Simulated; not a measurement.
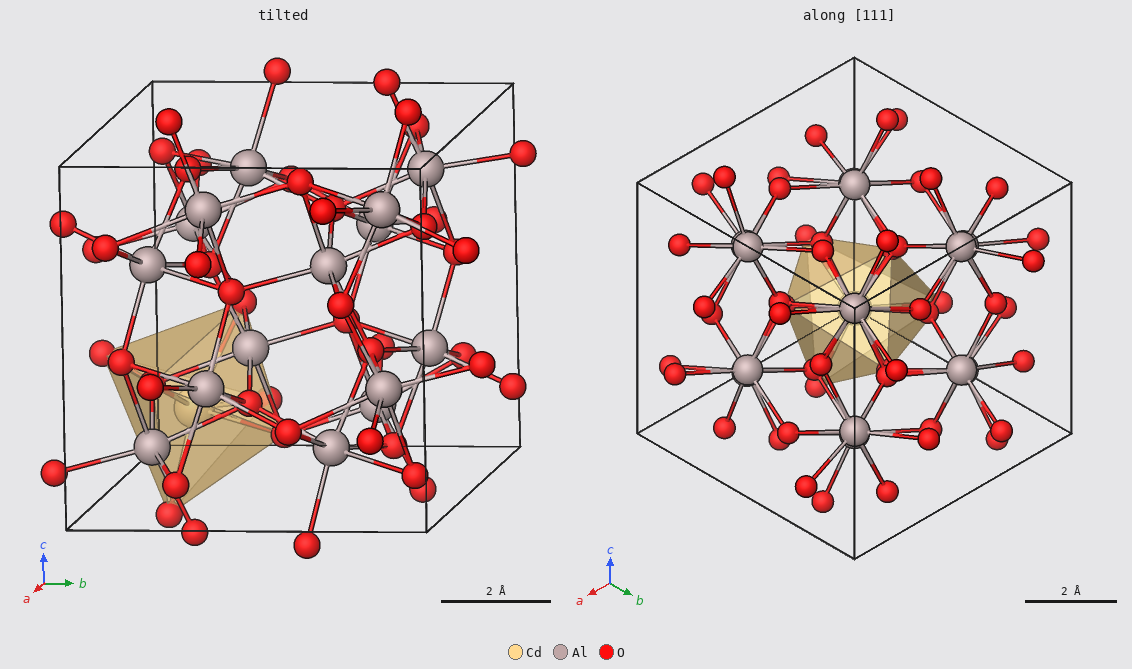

An orthographic polyhedral view of the structure, slightly off an axis and along [111]. One simulation cell is framed, with atoms on its boundary repeated. A few atoms beyond the faces are included.

- It has the composition Al15CdO24.
- It belongs to space group R3 (No. 146) and has a rhombohedral (trigonal R) lattice.
- The cell has 40 atoms, namely 15 Al, 1 Cd, 24 O.
- Each Cd has six O at about 2.0 to 2.2 Å. About every Al there are six O in a distorted octahedral arrangement at about 1.8 to 2.0 Å. Not all metal-metal contacts are counted.
- Coordination numbers (contacts within bonding distance): O 4. Not all metal-metal contacts are counted.
- The bonds build a three-dimensional framework.

The cell started as a structure listed in the Materials Project, repeated into a supercell with a point defect put in. The atoms were relaxed in a fixed cell with DFT PBEsol, scalar-relativistic, plane waves, PAW.

Cost: the PBEsol relaxation behind this (40 atoms in its input) needed 29 s of wall time on 8 threads of Arm Neoverse V2, with a peak memory of 1 GiB. The host was shared, and the program was a development build.
